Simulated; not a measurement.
```cif
data_structure
_symmetry_space_group_name_H-M 'P 1'
_symmetry_Int_Tables_number 1
_cell_length_a 3.8549
_cell_length_b 5.4516
_cell_length_c 5.4516
_cell_angle_alpha 90.000
_cell_angle_beta 90.000
_cell_angle_gamma 90.000
_cell_volume 114.57
loop_
_atom_site_label
_atom_site_type_symbol
_atom_site_fract_x
_atom_site_fract_y
_atom_site_fract_z
_atom_site_occupancy
Al1 Al 0.50000 0.74854 0.23990 1
Al2 Al 0.50000 0.24854 0.73990 1
Al3 Al 0.50000 0.25146 0.23990 1
Al4 Al 0.50000 0.75146 0.73990 1
Al5 Al 0.00000 0.00000 0.49136 1
Al6 Al 0.00000 0.50000 0.99136 1
Cu1 Cu 0.00000 0.00000 0.01224 1
Cu2 Cu 0.00000 0.50000 0.51224 1
```

Space group Amm2; a point of a scan over the structure, not its minimum; a cell that goes back to a database of computed crystals (as listed there, or changed since), not necessarily the ambient phase; computed without spin polarisation; PAW files of the earlier set (soft_1).

Computed with DFT LDA, scalar-relativistic, plane waves, PAW.

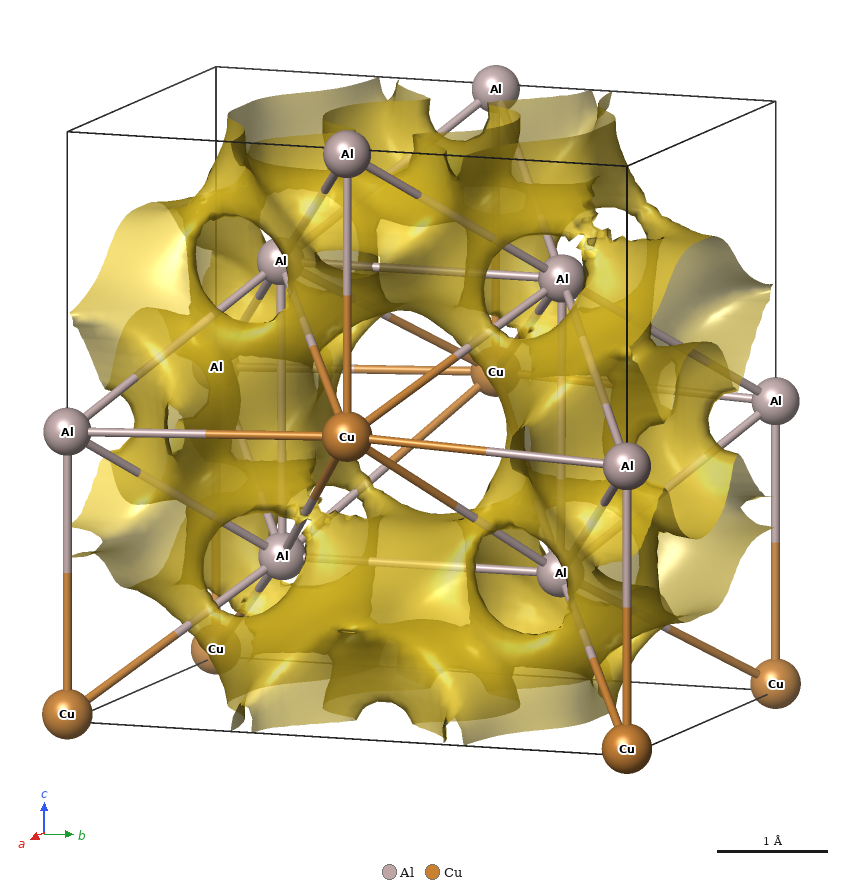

Al3Cu. Isosurface of the electron localisation function at 0.55 (yellow), seen slightly off an axis. Only the valence region is drawn (cores and ρ < 0.01 e/Å³ removed). Sticks mark near contacts.

Where are the electrons localised?

At this value the surface marks out one network that runs through the whole crystal, counted in one cell of 8 atoms. Any copies at cell faces, edges or corners count once. Profiles from the grid: Al–Cu (2.61 Å): the ELF peaks at about 0.60 between the atoms. Al–Al (2.71 Å): the ELF peaks at about 0.70 between the atoms.

Time and hardware: the LDA single point behind this (4 atoms in its input) took 37 s on 2 threads of Arm Neoverse N1, with a peak memory of 0.53 GiB. Launch command: `dft run input.yaml --threads 2 --pin off --max-ram 4096MiB --backend cpu --events-out ev --progress --plain --runs-dir out`. The host was shared with other jobs. The program was a development build.
